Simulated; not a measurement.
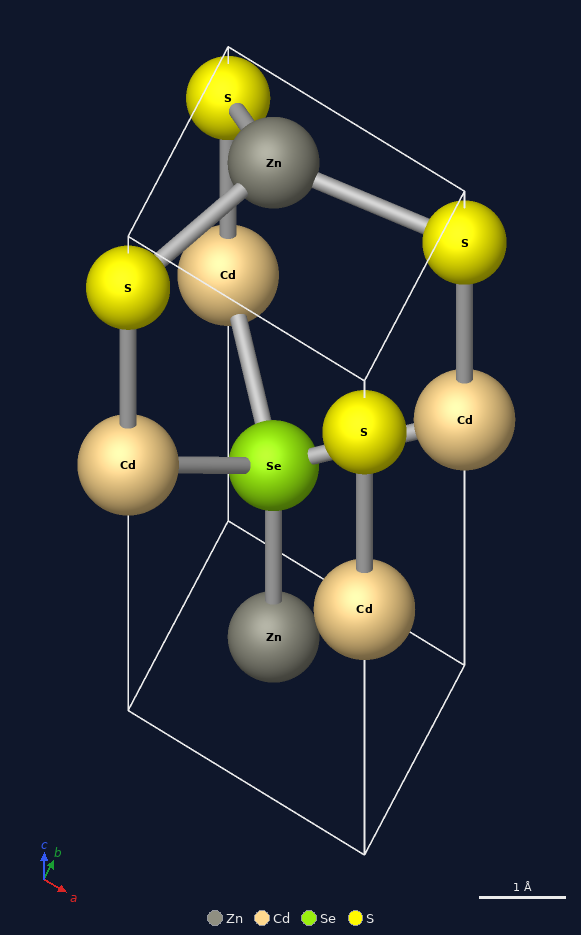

Structure drawing (ball-and-stick), viewed from a general direction. Thin lines show the simulation cell, with boundary atoms drawn in all their periodic places.

The calculation's input:
```yaml
crystal:
  lattice:
    - [4.042932949, 0.0, 0.0]
    - [-2.0214664745, 3.5012826396, 0.0]
    - [0.0, 0.0, 6.7730407104]
  atoms:
    - { symbol: Zn, position: [0.3333333333, 0.6666666667, 0.9904576824] }
    - { symbol: Cd, position: [0.0, 0.0, 0.5182794056] }
    - { symbol: Se, position: [0.3333333333, 0.6666666667, 0.3514585099] }
    - { symbol: S, position: [0.0, 0.0, 0.891804402] }
kpoints:
  mp_grid: { grid: [6, 6, 4] }
  band_path:
    path:
      - [0.0, 0.0, 0.0]
      - [0.5, 0.0, 0.0]
      - [0.3333333333, 0.3333333333, 0.0]
      - [0.0, 0.0, 0.5]
      - [0.5, 0.0, 0.5]
      - [0.3333333333, 0.3333333333, 0.5]
    npoints: 1
hamiltonian:
  xc: hse06
scf:
  occupations: { method: fixed }
  n_extra_bands: 5
output:
  forces: true
  stress: true
  eigenvalues: true
```
Run as:
```sh
dft run input.yaml --threads 4 --pin off --max-ram 4608MiB --backend cpu --events-out ev --progress --plain --runs-dir out
```

Method used: DFT, HSE06, plane waves, PAW. It ran with a 420 eV plane-wave basis, a 6×6×4 sampling of the Brillouin zone, no spin polarisation.

Question: Predict the gap.

Answer: A semiconductor at this level, with a gap of 1.66 eV, direct.

Question: What is the computed pressure?

Answer: The computed pressure is 0.7 GPa (compressed: it would expand).

The structure was taken from a structure listed in the Materials Project. Earlier steps of the study may have refined or changed the cell and positions. The program was used for an electronic-structure calculation on it.

Cost: a run of the HSE06 single point behind this (4 atoms in its input) took 3.8 min on 4 threads of Arm Neoverse N1, with a peak memory of 3.8 GiB. The host was shared, and the program was a development build.
